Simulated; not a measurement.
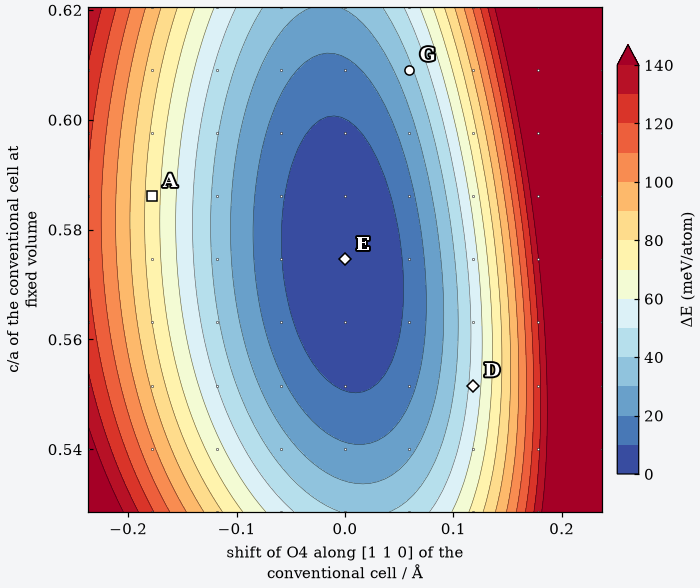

TiO (P-62m, No. 189; 6 atoms in the cell). The energy is mapped over a free internal coordinate and the cell. The first coordinate is: shift of O4 along [1 1 0] of the conventional cell, Cartesian (0.5 0.87 0), its symmetry partners moved as symmetry demands (measured in the relaxed cell); the second: c/a of the conventional cell at fixed volume. Nothing is relaxed (all other coordinates fixed). The scan uses a 9 × 9 grid. Points are written as (first, second). Energies are in meV/atom, from the lowest grid point. The runs have no spin polarisation; a magnetic state may lie lower. All numbers below come from an electronic-structure code, DFT PBE+U, scalar-relativistic, plane waves, PAW. Settings: cutoff 520 eV, k-mesh 9×9×14 in the order of the run's cell vectors, gaussian smearing 0.15 eV, U_eff Ti 4 eV, no spin polarisation.

The picture shows filled contours, dots at the grid points, one colour for all values above the top of the scale, lettered points. Between grid points the surface is interpolated.

Q: Is D the lowest point of the computed grid?

A: No. D lies 54 meV/atom above the lowest grid point, which is at (0.000 Å, 0.575).

Q: What kind of point is each of A, D, E, G: minimum, saddle, maximum or slope?

A: A: on a slope; D: on a slope; E: minimum; G: on a slope. (In these two coordinates alone; a stationary point may lie a little off the grid point.)

PAW datasets: the set soft_1.

The run behind this (6 atoms in its input) took 16 min of wall time on 4 threads of Arm Neoverse V1. Command: `dft run input.yaml --threads 4 --pin off --max-ram 8192MiB --backend cpu --events-out ev --progress --plain --runs-dir out`. The host was shared, and the program was a development build.
